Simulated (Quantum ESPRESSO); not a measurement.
# PrTe (Fm-3m) in Quantum ESPRESSO: single point with PBE

Aim: the single point of PrTe with PBE.

Everything below comes from runs of Quantum ESPRESSO 7.5. Logs are shortened: lines on timing, memory, paths and dates and some standing lists are left out, and cuts for length are marked.

### Step 1. Starting point

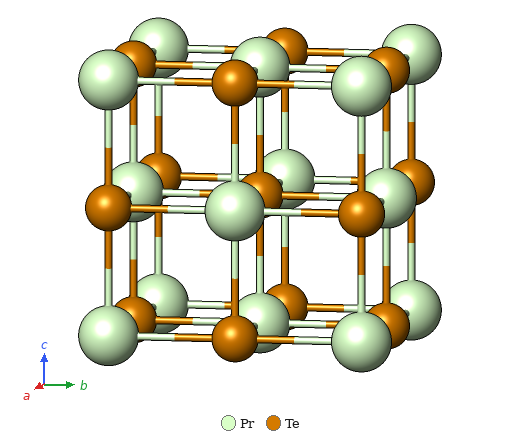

The structure, seen slightly off an axis (praseodymium light green, tellurium orange).

### Step 2. Single point, PBE, collinear spin, ferromagnetic start

Contents of pw.in:

```
&CONTROL
  calculation = 'scf'
  prefix = 'pwscf'
  outdir = './tmp'
  pseudo_dir = './pseudo'
  tprnfor = .true.
  tstress = .true.
  disk_io = 'nowf'
/
&SYSTEM
  ibrav = 0
  nat = 2
  ntyp = 2
  ecutwfc = 55
  ecutrho = 440
  nbnd = 19
  occupations = 'smearing'
  smearing = 'fd'
  degauss = 0.00367493
  nspin = 2
  starting_magnetization(1) = 0.2692
  starting_magnetization(2) = 0
/
&ELECTRONS
  conv_thr = 4d-10
  electron_maxstep = 120
  mixing_beta = 0.3
/
ATOMIC_SPECIES
Pr   140.9077 Pr.paw.z_13.atompaw.wentzcovitch.v1.2.upf
Te   127.6000 Te_pbe_v1.uspp.F.UPF
CELL_PARAMETERS angstrom
   0.0000000000    3.1586000000    3.1586000000
   3.1586000000    0.0000000000    3.1586000000
   3.1586000000    3.1586000000    0.0000000000
ATOMIC_POSITIONS crystal
Pr     0.0000000000    0.0000000000    0.0000000000
Te     0.5000000000    0.5000000000    0.5000000000
K_POINTS automatic
7 7 7 0 0 0
```

Potentials or basis: SSSP 1.3 efficiency PBE.

Launch:

```console
$ OMP_NUM_THREADS=1 pw.x -in pw.in > pw.out
```

pw.out:

```text
This program is part of the open-source Quantum ESPRESSO suite
     for quantum simulation of materials; please cite
         "P. Giannozzi et al., J. Phys.:Condens. Matter 21 395502 (2009);
         "P. Giannozzi et al., J. Phys.:Condens. Matter 29 465901 (2017);
         "P. Giannozzi et al., J. Chem. Phys. 152 154105 (2020);
     in publications or presentations arising from this work. More details at

     file Pr.paw.z_13.atompaw.wentzcovitch.v1.2.upf: wavefunction(s)  6S 0P 5D 0D 0F renormalized
     Message from routine setup:
     using ibrav=0 with symmetry is DISCOURAGED, use correct ibrav instead

     G-vector sticks info
     --------------------
     sticks:   dense  smooth     PW     G-vecs:    dense   smooth      PW
     Sum        2161    1069    313                66299    23409    3719

     Using Slab Decomposition

     bravais-lattice index     =            0
     lattice parameter (alat)  =       8.4413  a.u.
     unit-cell volume          =     425.3148 (a.u.)^3
     number of atoms/cell      =            2
     number of atomic types    =            2
     number of electrons       =        19.00
     number of Kohn-Sham states=           19
     kinetic-energy cutoff     =      55.0000  Ry
     charge density cutoff     =     440.0000  Ry
     scf convergence threshold =      4.0E-10
     mixing beta               =       0.3000
     number of iterations used =            8  plain     mixing
     Exchange-correlation= SLA  PW   PBE  PBE
                           (   1   4   3   4   0   0   0)

     celldm(1)=   8.441284  celldm(2)=   0.000000  celldm(3)=   0.000000
     celldm(4)=   0.000000  celldm(5)=   0.000000  celldm(6)=   0.000000

     crystal axes: (cart. coord. in units of alat)
               a(1) = (   0.000000   0.707107   0.707107 )
               a(2) = (   0.707107   0.000000   0.707107 )
               a(3) = (   0.707107   0.707107   0.000000 )

     reciprocal axes: (cart. coord. in units 2 pi/alat)
               b(1) = ( -0.707107  0.707107  0.707107 )
               b(2) = (  0.707107 -0.707107  0.707107 )
               b(3) = (  0.707107  0.707107 -0.707107 )

     PseudoPot. # 1 for Pr read from file:
     Pr.paw.z_13.atompaw.wentzcovitch.v1.2.upf
     Pseudo is Projector augmented-wave + core cor, Zval = 13.0
     Generated using ATOMPAW code
     Shape of augmentation charge: BESSEL
     Using radial grid of 1103 points,  8 beta functions with:
                l(1) =   0
                l(2) =   0
                l(3) =   1
                l(4) =   1
                l(5) =   2
                l(6) =   2
                l(7) =   3
                l(8) =   3
     Q(r) pseudized with 0 coefficients

     PseudoPot. # 2 for Te read from file:
     Te_pbe_v1.uspp.F.UPF
     Pseudo is Ultrasoft + core correction, Zval =  6.0
     Generated by new atomic code, or converted to UPF format
     Using radial grid of  891 points,  5 beta functions with:
                l(1) =   0
                l(2) =   0
                l(3) =   1
                l(4) =   1
                l(5) =   2
     Q(r) pseudized with  6 coefficients,  rinner =    1.800   1.800   1.800
                                                       1.800   1.800

     atomic species   valence    mass     pseudopotential
     Pr               13.00   140.90770     Pr( 1.00)
     Te                6.00   127.60000     Te( 1.00)

     Starting magnetic structure
     atomic species   magnetization
     Pr              0.269
     Te              0.000

     48 Sym. Ops., with inversion, found

   Cartesian axes

     site n.     atom                  positions (alat units)
         1        Pr     tau(   1) = (   0.0000000   0.0000000   0.0000000  )
         2        Te     tau(   2) = (   0.7071068   0.7071068   0.7071068  )

     number of k points=    20  Fermi-Dirac smearing, width (Ry)=  0.0037
                       cart. coord. in units 2pi/alat
        k(    1) = (   0.0000000   0.0000000   0.0000000), wk =   0.0029155
        k(    2) = (   0.1010153   0.1010153  -0.1010153), wk =   0.0233236
        k(    3) = (   0.2020305   0.2020305  -0.2020305), wk =   0.0233236
        k(    4) = (   0.3030458   0.3030458  -0.3030458), wk =   0.0233236
        k(    5) = (   0.2020305  -0.0000000   0.0000000), wk =   0.0174927
        k(    6) = (   0.3030458   0.1010153  -0.1010153), wk =   0.0699708
[... 12 lines left out ...]
        k(   19) = (  -0.1010153  -0.5050763   0.7071068), wk =   0.0699708
        k(   20) = (   0.0000000  -0.4040610   0.6060915), wk =   0.0699708

     Dense  grid:    66299 G-vectors     FFT dimensions: (  60,  60,  60)

     Smooth grid:    23409 G-vectors     FFT dimensions: (  40,  40,  40)

     Generating pointlists ...
     new r_m :   0.2917 (alat units)  2.4622 (a.u.) for type    1
     new r_m :   0.2917 (alat units)  2.4622 (a.u.) for type    2

     Initial potential from superposition of free atoms

     starting charge      18.9924, renormalised to      19.0000
     Starting wfcs are   36 randomized atomic wfcs

     Self-consistent Calculation

     iteration #  1     ecut=    55.00 Ry     beta= 0.30
     Davidson diagonalization with overlap
     ethr =  1.00E-02,  avg # of iterations =  2.0

     total energy              =    -534.89061476 Ry
     estimated scf accuracy    <       0.35718779 Ry

     total magnetization       =     3.00 Bohr mag/cell
     absolute magnetization    =     3.22 Bohr mag/cell
[... 25 lines left out ...]
     total energy              =    -535.05503395 Ry
     estimated scf accuracy    <       0.00287619 Ry

     total magnetization       =     2.56 Bohr mag/cell
     absolute magnetization    =     2.65 Bohr mag/cell

     iteration #  5     ecut=    55.00 Ry     beta= 0.30
     Davidson diagonalization with overlap
     c_bands:  1 eigenvalues not converged
     ethr =  1.51E-05,  avg # of iterations =  5.8

     total energy              =    -535.05786113 Ry
     estimated scf accuracy    <       0.00072722 Ry

     total magnetization       =     2.60 Bohr mag/cell
     absolute magnetization    =     2.69 Bohr mag/cell

     iteration #  6     ecut=    55.00 Ry     beta= 0.30
     Davidson diagonalization with overlap
     ethr =  3.83E-06,  avg # of iterations =  3.7
[... 11 lines left out ...]
     total energy              =    -534.90273268 Ry
     estimated scf accuracy    <       0.00085342 Ry

     total magnetization       =     2.56 Bohr mag/cell
     absolute magnetization    =     2.65 Bohr mag/cell

     iteration #  8     ecut=    55.00 Ry     beta= 0.30
     Davidson diagonalization with overlap
     c_bands:  1 eigenvalues not converged
     c_bands:  1 eigenvalues not converged
     c_bands:  1 eigenvalues not converged
     ethr =  3.83E-06,  avg # of iterations = 11.6

     total energy              =    -535.05483174 Ry
     estimated scf accuracy    <       0.02229366 Ry

     total magnetization       =     2.55 Bohr mag/cell
     absolute magnetization    =     2.62 Bohr mag/cell

     iteration #  9     ecut=    55.00 Ry     beta= 0.30
     Davidson diagonalization with overlap
     c_bands:  1 eigenvalues not converged
     ethr =  3.83E-06,  avg # of iterations = 10.6

     total energy              =    -535.06553347 Ry
     estimated scf accuracy    <       0.00045763 Ry

     total magnetization       =     2.57 Bohr mag/cell
     absolute magnetization    =     2.65 Bohr mag/cell

     iteration # 10     ecut=    55.00 Ry     beta= 0.30
     Davidson diagonalization with overlap
     ethr =  2.41E-06,  avg # of iterations =  1.4
[... 134 lines left out ...]
     total magnetization       =     2.51 Bohr mag/cell
     absolute magnetization    =     2.58 Bohr mag/cell

     iteration # 24     ecut=    55.00 Ry     beta= 0.30
     Davidson diagonalization with overlap
     ethr =  5.40E-12,  avg # of iterations =  2.4

     Magnetic moment per site  (integrated on atomic sphere of radius R)
     atom   1 (R=0.292)  charge= 10.6192  magn=  2.3225
     atom   2 (R=0.292)  charge=  4.4839  magn= -0.0314

     End of self-consistent calculation

 ------ SPIN UP ------------

          k = 0.0000 0.0000 0.0000 (  2891 PWs)   bands (ev):

   -25.7341  -7.7836  -7.7836  -7.7836  -1.7751   8.4292   8.4292   8.4292
    10.5690  10.5690  10.5690  10.6663  10.6663  10.6663  11.2209  11.3746
    11.3746  11.7377  11.7377

          k = 0.1010 0.1010-0.1010 (  2899 PWs)   bands (ev):

   -25.7309  -7.8631  -7.7871  -7.7871  -1.5746   7.5582   7.9760   7.9760
    10.4565  10.4565  10.5703  10.5975  10.9927  10.9927  11.3103  11.3103
    11.3377  11.7715  12.6830
[... 79 lines left out ...]
          k =-0.0000-0.6061 0.6061 (  2926 PWs)   bands (ev):

   -25.7117  -8.0221  -7.9228  -7.8744  -1.2032   6.8218   7.2668   7.6672
     9.5111  10.4226  10.6023  10.6564  11.0722  11.2273  11.3366  11.4933
    13.1216  13.7453  13.8447

          k = 0.4041 0.2020 0.0000 (  2932 PWs)   bands (ev):

   -25.7187  -8.0275  -7.8707  -7.8178  -1.0452   6.0373   7.2046   7.4924
    10.1698  10.4229  10.5600  10.6394  11.0982  11.1660  11.4205  11.5517
    12.6201  13.2347  13.3339

          k =-0.2020-0.4041 0.6061 (  2941 PWs)   bands (ev):

   -25.7144  -8.0692  -7.8985  -7.8379  -0.8991   5.9433   6.9502   7.1217
    10.3235  10.3883  10.5701  10.8470  11.0673  11.1429  11.4681  11.9185
    12.7575  13.3597  13.9744
[... 7 lines left out ...]
          k = 0.0000-0.4041 0.6061 (  2939 PWs)   bands (ev):

   -25.7121  -7.9878  -7.9718  -7.8775  -1.0073   6.4459   6.9528   7.1235
    10.2748  10.3827  10.5821  10.9134  10.9943  11.1461  11.4898  11.8094
    12.5889  13.4642  13.8610

 ------ SPIN DOWN ----------

          k = 0.0000 0.0000 0.0000 (  2891 PWs)   bands (ev):

   -24.6573  -6.9570  -6.9570  -6.9570  -1.7498   8.5320   8.5320   8.5320
    11.0962  11.0962  11.0962  11.7059  11.7059  11.9940  12.7165  12.7165
    12.7165  12.8649  12.8649

          k = 0.1010 0.1010-0.1010 (  2899 PWs)   bands (ev):

   -24.6538  -7.0519  -6.9604  -6.9604  -1.5384   7.6788   8.0747   8.0747
    11.0971  11.3606  11.3606  12.0197  12.0197  12.1518  12.6476  12.8669
    12.8842  12.8842  13.2205
[... 79 lines left out ...]
          k =-0.0000-0.6061 0.6061 (  2926 PWs)   bands (ev):

   -24.6321  -7.2200  -7.1142  -7.0564  -1.2047   6.9776   7.4182   7.7904
     9.9211  12.0829  12.2134  12.2579  12.3326  12.6201  12.8063  12.9456
    13.5530  14.1918  14.3494

          k = 0.4041 0.2020 0.0000 (  2932 PWs)   bands (ev):

   -24.6400  -7.2414  -7.0529  -6.9931  -1.0071   6.1716   7.3042   7.6415
    10.7637  12.0499  12.1582  12.1742  12.3060  12.4730  12.8341  12.9456
    13.1725  13.7861  13.8722

          k =-0.2020-0.4041 0.6061 (  2941 PWs)   bands (ev):

   -24.6352  -7.2878  -7.0830  -7.0157  -0.8673   6.0974   7.0625   7.2521
    11.3568  11.9731  12.1752  12.2895  12.3262  12.4626  12.8260  13.0179
    13.4059  13.8893  14.4329
[... 7 lines left out ...]
          k = 0.0000-0.4041 0.6061 (  2939 PWs)   bands (ev):

   -24.6325  -7.1910  -7.1644  -7.0618  -0.9914   6.5832   7.1105   7.2519
    11.2797  11.8246  12.1770  12.3009  12.3309  12.4461  12.7966  13.0424
    13.3598  13.8700  14.4404

     the Fermi energy is    10.5923 ev

!    total energy              =    -535.06751817 Ry
     estimated scf accuracy    <          2.0E-11 Ry
     smearing contrib. (-TS)   =      -0.00447715 Ry
     internal energy E=F+TS    =    -535.06304102 Ry

     The total energy is F=E-TS. E is the sum of the following terms:
     one-electron contribution =     -16.93306174 Ry
     hartree contribution      =      21.16887128 Ry
     xc contribution           =     -26.78832232 Ry
     ewald contribution        =     -92.97333783 Ry
     one-center paw contrib.   =    -419.53719041 Ry

     total magnetization       =     2.51 Bohr mag/cell
     absolute magnetization    =     2.58 Bohr mag/cell

     convergence has been achieved in  24 iterations

     Forces acting on atoms (cartesian axes, Ry/au):

     atom    1 type  1   force =     0.00000000    0.00000000    0.00000000
     atom    2 type  2   force =    -0.00000000   -0.00000000    0.00000000

     Total force =     0.000000     Total SCF correction =     0.000000

     Computing stress (Cartesian axis) and pressure

          total   stress  (Ry/bohr**3)                   (kbar)     P=       30.03
   0.00020417  -0.00000000  -0.00000000           30.03       -0.00       -0.00
  -0.00000000   0.00020417  -0.00000000           -0.00       30.03       -0.00
  -0.00000000  -0.00000000   0.00020417           -0.00       -0.00       30.03

=------------------------------------------------------------------------------=
   JOB DONE.
=------------------------------------------------------------------------------=
```

It took 3.3 min on 1 thread of Arm Neoverse V1, shared host; peak memory 0.71 GiB.

Results:

```
Free energy                                           : -7279.9645 eV
Pressure                                              : 3.0 GPa
Band gap on the k mesh                                : none (metal or under the smearing width)
Net moment                                            : 2.51 μB per cell
Absolute moment                                       : 2.58 μB per cell
Site moments                                          : Pr +2.32; Te -0.03 μB
Valence electrons inside the program's atomic spheres : Pr 10.62; Te 4.48
```

Levels at points of the mesh, in eV from the Fermi level:
Spin up:
```
           k point  band 7  band 8  band 9  band 10  band 11  band 12  band 13  band 14  band 15  band 16
(0.00, 0.00, 0.00)   -2.16   -2.16   -0.02    -0.02    -0.02     0.07     0.07     0.07     0.63     0.78
```
Spin down:
```csv
k point,band 4,band 5,band 6,band 7,band 8,band 9,band 10,band 11,band 12,band 13
"(0.00, 0.00, 0.00)",-17.55,-12.34,-2.06,-2.06,-2.06,0.50,0.50,0.50,1.11,1.11
```

Caveat: the magnetic or orbital state may not be the lowest; spin-orbit coupling is left out, which moves the levels of the heavy elements; without U or exact exchange the open f shell lies at the Fermi level, which spoils levels, moments and volumes. The state reached can hang on the start; a lower one may exist.
